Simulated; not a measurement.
System: Li₂S, space group Fm-3m (No. 225).

Input file:
```
crystal:
  lattice:
    - [0.0, 2.852855466, 2.852855466]
    - [2.852855466, 0.0, 2.852855466]
    - [2.852855466, 2.852855466, 0.0]
  atoms:
    - { symbol: Li, position: [0.25, 0.25, 0.25] }
    - { symbol: Li, position: [0.75, 0.75, 0.75] }
    - { symbol: S, position: [0.0, 0.0, 0.0] }
basis:
  ecutwfc: 420
kpoints:
  mp_grid: { grid: [8, 8, 8] }
hamiltonian:
  xc: pbe
scf:
  occupations: { method: fixed }
output:
  eigenvalues: true
phonons:
  method: dfpt
  dielectric: true
  rigid_motions: translations
  eigenvectors: true
```

Run as:
```bash
dft run input.yaml --threads 1 --pin off --max-ram 1228MiB --backend cpu --events-out ev --progress --plain --runs-dir out
```

Method: infrared-active and silent optical phonons at the zone centre of an insulator with atoms at rest in the given cell, intensity summed over the level, zero macroscopic field, imaginary frequencies are negative; PAW. Level: PBE, no spin polarisation.

- wave cutoff: 420 eV
- k mesh: 8×8×8
- occupations: fixed
- pressure: 0 GPa

What does the calculation give for the infrared spectrum of the zone-centre phonons?

The strongest infrared line is at 318.6 cm⁻¹, the only infrared-active level.

| frequency (cm⁻¹) | degeneracy | infrared ((D/Å)²/amu) |
| --- | --- | --- |
| 318.6 | 3 | 25.8 |
| 372.1 | 3 | 0 |

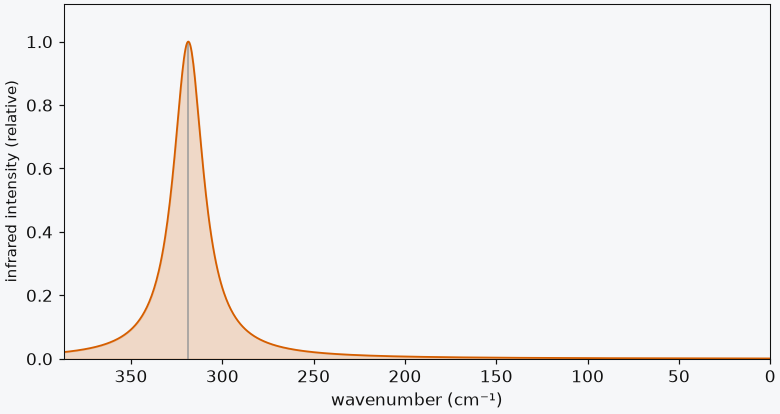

Lines are broadened by Lorentzians of 20 cm⁻¹ full width; the spectrum is scaled to its strongest line. These are zero-field (TO) frequencies; inactive modes don't show.

The PBE phonon run behind this took 62 s (wall time) on one thread (processor not recorded). The program was a development build.
